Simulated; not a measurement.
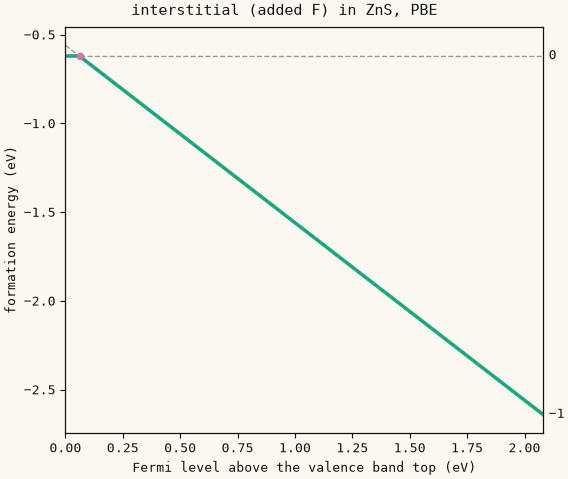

Method: charge states of a point defect in a periodic supercell, each relaxed, energies over the elements' standard states with the Fermi level at the host's valence band top, point-charge and potential alignment terms added, no band filling term, levels over that top; plane waves with PAW datasets; energies extrapolated to zero smearing. Level: PBE, allowed.

```csv
setting,value
host atoms in supercell,48
wave cutoff,420 eV
k mesh,2×2×2
occupations,Gaussian
smearing width,0.01 eV
k shift,"(0.5, 0.5, 0.5) (mesh steps)"
start displacement,0 Å
defect kind,interstitial
added element,F
defect place,"(0, 0, 0.1786) (fraction of the host cell vector)"
host gap,2.081 eV
static dielectric xx yy zz,"(9, 9, 9.61)"
```

Cell as given: a = 3.844 Å, b = 3.844 Å, c = 6.305 Å, α = 90.00°, β = 90.00°, γ = 120.00°; 4 atoms.

**Figure.** Formation energy of each charge state against the Fermi level for interstitial (added F) in ZnS. The thick line follows the lowest charge state; the axis spans the host's computed gap.

The stable charge changes at 0.06 eV (0/−1) above the valence band top. Of the charges run, the lowest is 0 at the valence band top, −1 at mid-gap and −1 at the conduction band bottom, 2.08 eV higher. With the Fermi level at mid-gap the formation energy is −1.6 eV against the elements' standard states.

Keep in mind: bands overlap; charged cell in a neutralising background; coarse k mesh; narrow smearing for a metal; small supercell; starting moments lost; symmetry that the supercell leaves at the site kept.

Wall times: PBE single point (48 atoms), 40 s; PBE relaxation (2 runs, 49 atoms), 95 s to 12 min each. They ran on 4 threads of Arm Neoverse V1. Launch command: `dft run input.yaml --threads 4 --pin off --max-ram 6144MiB --backend cpu --events-out ev --progress --plain --runs-dir out`. The times give a sense of scale, and aren't a controlled comparison. The machines were shared with other jobs. The program was a development build.
